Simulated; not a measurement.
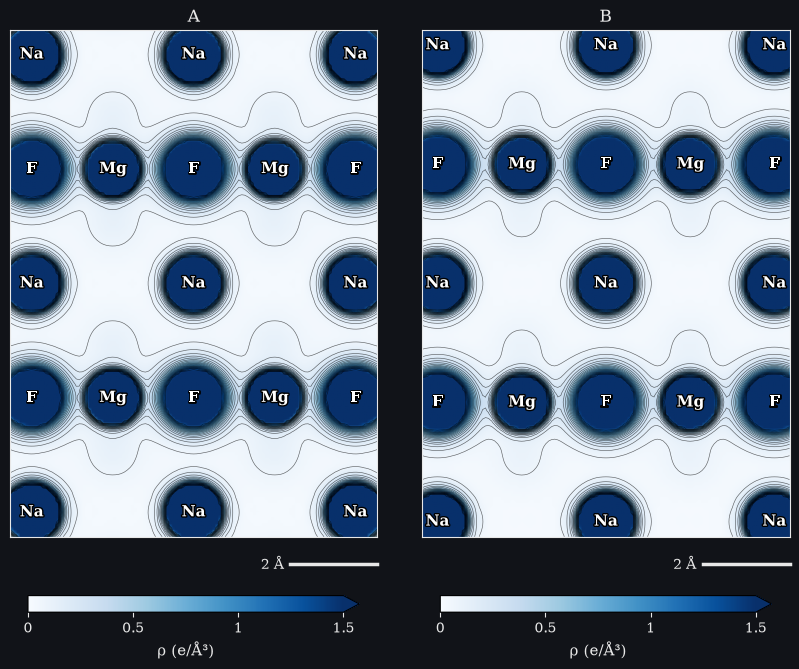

NaMgF3. The valence electron density of two cells that differ in size, on the (011) plane of each (indices in the axes of the calculation cell), at one length scale and on one colour scale: B has 11.6 Å³ an atom and A 10.3.

Space group Pm-3m.

The calculation used DFT r2SCAN, scalar-relativistic, plane waves, PAW.

The larger cell:

```
Na Mg F
1.0
     3.87600    0.00000    0.00000
     0.00000    3.87600    0.00000
     0.00000    0.00000    3.87600
Na Mg F
1 1 3
Direct
  0.00000 0.00000 0.00000
  0.50000 0.50000 0.50000
  0.50000 0.50000 0.00000
  0.00000 0.50000 0.50000
  0.50000 0.00000 0.50000
```

The smaller cell: a = 3.725 Å, b = 3.725 Å, c = 3.725 Å, α = 90.00°, β = 90.00°, γ = 90.00°.

Question: What changes from the larger cell to the smaller?

Answer: From the larger cell to the smaller, Na–F goes from 2.74 to 2.63 Å, and the density at its midpoint from 0.05 to 0.07 e/Å³; Mg–F goes from 1.94 to 1.86 Å, and the density at its midpoint from 0.39 to 0.48 e/Å³; the pressure goes from 0.7 to 13 GPa; the Kohn–Sham gap goes from 7.1 eV to 7.7 eV.

Time and hardware: of two timed runs behind this (r2SCAN single point; inputs of 5 atoms), the shorter needed 5.4 s of wall time and the longer 5.8 s, on one thread of Arm Neoverse V1. The hosts were shared with other jobs. The program was a development build.
